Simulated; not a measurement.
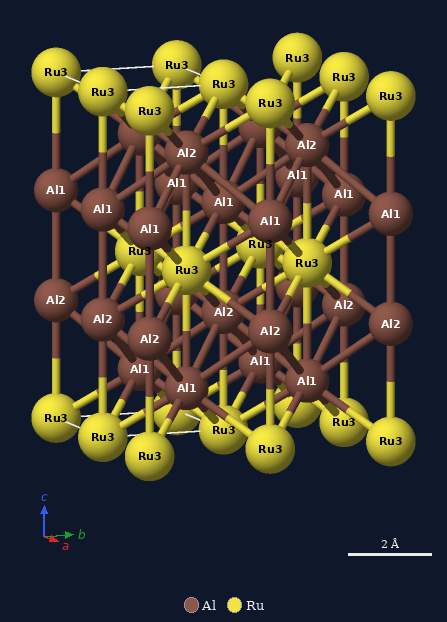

Fig. 1: The structure as given in the input (ball-and-stick view of the cell 2 times as large as that of the calculation, set on its symmetry axes, repeated 2 × 2 × 1, seen slightly off an axis; atoms are numbered from 1 in the order of the input). An atom can appear more than once, as a periodic image.

# Al$_{2}$Ru: one change and its effect

System: Al$_{2}$Ru (3 atoms in the cell).
Method of the first run: DFT PBE, scalar-relativistic, plane waves, PAW, no spin polarisation.

The structure derives from a Materials Project entry. Text and figures count atoms from 1; the logs count them from 0 in places.

The input, the first run:
```yaml
crystal:
  lattice:
    - [-1.56042162, 1.56042162, 4.22180559]
    - [1.56042162, -1.56042162, 4.22180559]
    - [1.56042162, 1.56042162, -4.22180559]
  atoms:
    - { symbol: Al, position: [0.65920219, 0.65920219, 0.0] }
    - { symbol: Al, position: [0.34079781, 0.34079781, 0.0] }
    - { symbol: Ru, position: [0.0, 0.0, 0.0] }
basis:
  ecutwfc: 420
kpoints:
  mp_grid: { grid: [18, 18, 18] }
hamiltonian:
  xc: pbe
scf:
  occupations: { method: gaussian, width: 0.1 }
output:
  forces: true
  stress: true
  eigenvalues: true
```

Command:
```bash
dft run input.yaml --threads 1 --pin off --max-ram 2560MiB --backend cpu --events-out ev --progress --plain --runs-dir out
```

Hardware: 1 thread of Intel Xeon (Granite Rapids), 32 GiB of memory available, shared host.

Output, shortened to warnings, some set-up lines, iterations and results (the first run):
```
Basis set: ecut = 420 eV, 795 PW (Γ), FFT grids on a1+a3, a2+a3, a3, exchange–correlation on 48×48×64 points (8 copies of the dense FFT grid, shifted against one another)
Symmetry: 16 space group operations
k-points: 480 of 5832
Initial density: superposition of atomic densities (neutral atoms: chi_scale 0, normalization atom), corrected by the library's trained network
[...]
SCF iter   1: F=—  HF=-6955.671770 eV  |F-HF|=—  |Δ(HF+E_count)|=         —  Δρ=5.66e-3  dr2=1.71e-2  ethr=1.77e-3  ⟨swp⟩=5.2  Hψ=38747  notcnv=0
SCF iter   2: F=—  HF=-6955.669488 eV  |F-HF|=—  |Δ(HF+E_count)|=   2.28e-3  Δρ=2.92e-3  dr2=5.29e-3  ethr=7.76e-5  ⟨swp⟩=1.1  Hψ=11089  notcnv=0
SCF iter   3: F=—  HF=-6955.668351 eV  |F-HF|=—  |Δ(HF+E_count)|=   1.14e-3  Δρ=5.10e-4  dr2=1.61e-4  ethr=2.40e-5  ⟨swp⟩=2.1  Hψ=10929  notcnv=0
SCF iter   4: F=—  HF=-6955.668301 eV  |F-HF|=—  |Δ(HF+E_count)|=   5.00e-5  Δρ=9.49e-5  dr2=3.29e-6  ethr=7.32e-7  ⟨swp⟩=2.5  Hψ=10950  notcnv=0
SCF iter   5: F=—  HF=-6955.668310 eV  |F-HF|=—  |Δ(HF+E_count)|=   9.26e-6  Δρ=2.52e-5  dr2=2.24e-7  ethr=1.50e-8  ⟨swp⟩=2.0  Hψ=10478  notcnv=0
SCF iter   6: F=-6955.668310 eV  HF=-6955.668310 eV  |F-HF|=4.75e-10  |Δ(HF+E_count)|=   2.97e-8  Δρ=4.48e-6  dr2=4.75e-9  ethr=4.55e-10  ⟨swp⟩=4.6  Hψ=27593  notcnv=0
SCF 1 converged in 6 iterations: F = -6955.668310 eV  dr2 = 4.75e-9
SCF converged after 6 iterations
Free energy (F): -6955.668310 eV
Harris-Foulkes:  -6955.668310 eV  (|F-HF|=4.75e-10)
Internal energy: -6955.667143 eV  (E = F + TS)
E sigma→0 (E₀):  -6955.667726 eV
Entropy (-TS):   -0.001167 eV (-0.389 meV/atom)
Fermi energy:    14.130701 eV
--- Per-component energies (eV) ---
  E_band       = -143.966215
  E_kinetic    = 566.766331
  E_local      = -2143.757616  (includes V_loc(G=0)·N_el)
  E_nonlocal   = 364.031677
  E_hartree    = 800.018157
  E_xc         = -272.978471
  E_vxc        = -301.026417  (∫ρ·V_xc dr)
  E_paw        = -4396.363439  (= ΣΔE_a)
  E_vpaw       = -230.016037  (= ΣTr[D̂ρ^β])
  E_aug_tail   = -0.000176  (compensation charges beyond the density's cutoff)
  E_ewald      = -1873.383606
  E_smearing   = -0.001167  (= −TS)
  E_closure    = -0.000000  (closes the sum)
  Σ components = -6955.668310   (vs F -6955.668310, Δ=0.00e0)
--- Forces (eV/Å), atoms counted from 1 ---
  atom   1  Al     0.00000000     0.00000000     0.05238417
  atom   2  Al    -0.00000000    -0.00000000    -0.05238417
  atom   3  Ru    -0.00000000     0.00000000    -0.00000000
  max |Σ_I F_I| component: 2.08e-17 eV/Å
--- Stress (GPa, compression-positive) ---
        4.295245       0.000000      -0.000000
        0.000000       4.295245       0.000000
       -0.000000      -0.000000       3.390112
  P = ⅓ Tr σ = 3.9935 GPa (39.935 kbar)
```

The second run used a changed input.

The two runs side by side:

| quantity | the first run | the second run |
| --- | --- | --- |
| outcome | converged | converged |
| free energy per atom (eV) | −2318.5561 | −2262.0194 |
| energy per atom, smearing taken to zero (eV) | −2318.5559 | −2262.0192 |
| gap on the mesh (eV) | 0.00 | 0.00 |
| pressure (GPa) | 3.99 | −4.63 |
| largest force (eV/Å) | 0.052 | 0.139 |
| SCF iterations | 6 | 6 |
| irreducible k-points | 480 | 480 |
| plane waves at Γ | 795 | 795 |
| wall time (shared host) | 6.9 s | 6.9 s |

What was changed in the input?

The change (lines with − go, lines with + come):
```diff
-  xc: pbe
+  xc: lda
```

The total energies belong to different methods, so their difference says nothing on which is more stable or more accurate. The pressure goes from 3.99 to −4.63 GPa. The largest force goes from 0.052 to 0.139 eV/Å. The functional changes from PBE to LDA. Along LDA, PBEsol, PBE and RPBE the binding weakens and the preferred volume grows, so the same cell is under more pressure with the later ones. The number of SCF iterations is the same.

Output, shortened to warnings, some set-up lines, iterations and results (the second run):
```
Basis set: ecut = 420 eV, 795 PW (Γ), FFT grids on a1+a3, a2+a3, a3
Symmetry: 16 space group operations
k-points: 480 of 5832
Initial density: superposition of atomic densities (neutral atoms: chi_scale 0, normalization atom), corrected by the library's trained network
[...]
SCF iter   1: F=—  HF=-6786.064059 eV  |F-HF|=—  |Δ(HF+E_count)|=         —  Δρ=7.94e-3  dr2=2.95e-2  ethr=1.77e-3  ⟨swp⟩=5.2  Hψ=39094  notcnv=0
SCF iter   2: F=—  HF=-6786.059840 eV  |F-HF|=—  |Δ(HF+E_count)|=   4.22e-3  Δρ=3.89e-3  dr2=7.04e-3  ethr=1.34e-4  ⟨swp⟩=1.0  Hψ=11044  notcnv=0
SCF iter   3: F=—  HF=-6786.058347 eV  |F-HF|=—  |Δ(HF+E_count)|=   1.49e-3  Δρ=7.95e-4  dr2=2.67e-4  ethr=3.20e-5  ⟨swp⟩=2.0  Hψ=10393  notcnv=0
SCF iter   4: F=—  HF=-6786.058254 eV  |F-HF|=—  |Δ(HF+E_count)|=   9.35e-5  Δρ=1.38e-4  dr2=4.92e-6  ethr=1.21e-6  ⟨swp⟩=2.2  Hψ=10713  notcnv=0
SCF iter   5: F=—  HF=-6786.058252 eV  |F-HF|=—  |Δ(HF+E_count)|=   1.75e-6  Δρ=2.96e-5  dr2=2.92e-7  ethr=2.24e-8  ⟨swp⟩=2.4  Hψ=10808  notcnv=0
SCF iter   6: F=-6786.058252 eV  HF=-6786.058252 eV  |F-HF|=2.65e-9  |Δ(HF+E_count)|=   7.83e-8  Δρ=4.76e-6  dr2=6.07e-9  ethr=4.55e-10  ⟨swp⟩=4.6  Hψ=29050  notcnv=0
SCF 1 converged in 6 iterations: F = -6786.058252 eV  dr2 = 6.07e-9
SCF converged after 6 iterations
Free energy (F): -6786.058252 eV
Harris-Foulkes:  -6786.058252 eV  (|F-HF|=2.65e-9)
Internal energy: -6786.056875 eV  (E = F + TS)
E sigma→0 (E₀):  -6786.057564 eV
Entropy (-TS):   -0.001377 eV (-0.459 meV/atom)
Fermi energy:    13.858715 eV
--- Per-component energies (eV) ---
  E_band       = -148.788612
  E_kinetic    = 566.806794
  E_local      = -2150.679302  (includes V_loc(G=0)·N_el)
  E_nonlocal   = 370.682193
  E_hartree    = 799.624593
  E_xc         = -270.985542
  E_vxc        = -301.068027  (∫ρ·V_xc dr)
  E_paw        = -4228.804897  (= ΣΔE_a)
  E_vpaw       = -233.777592  (= ΣTr[D̂ρ^β])
  E_aug_tail   = -0.000227  (compensation charges beyond the density's cutoff)
  E_ewald      = -1873.383606
  E_core_change = 0.683118  (= ΣΔE_core)
  E_smearing   = -0.001377  (= −TS)
  E_closure    = -0.000000  (closes the sum)
  Σ components = -6786.058252   (vs F -6786.058252, Δ=0.00e0)
--- Forces (eV/Å), atoms counted from 1 ---
  atom   1  Al     0.00000000    -0.00000000    -0.13936888
  atom   2  Al    -0.00000000    -0.00000000     0.13936888
  atom   3  Ru    -0.00000000     0.00000000    -0.00000000
  max |Σ_I F_I| component: 5.55e-17 eV/Å
--- Stress (GPa, compression-positive) ---
       -4.245168      -0.000000      -0.000000
       -0.000000      -4.245168      -0.000000
        0.000000       0.000000      -5.403317
  P = ⅓ Tr σ = -4.6312 GPa (-46.312 kbar)
```
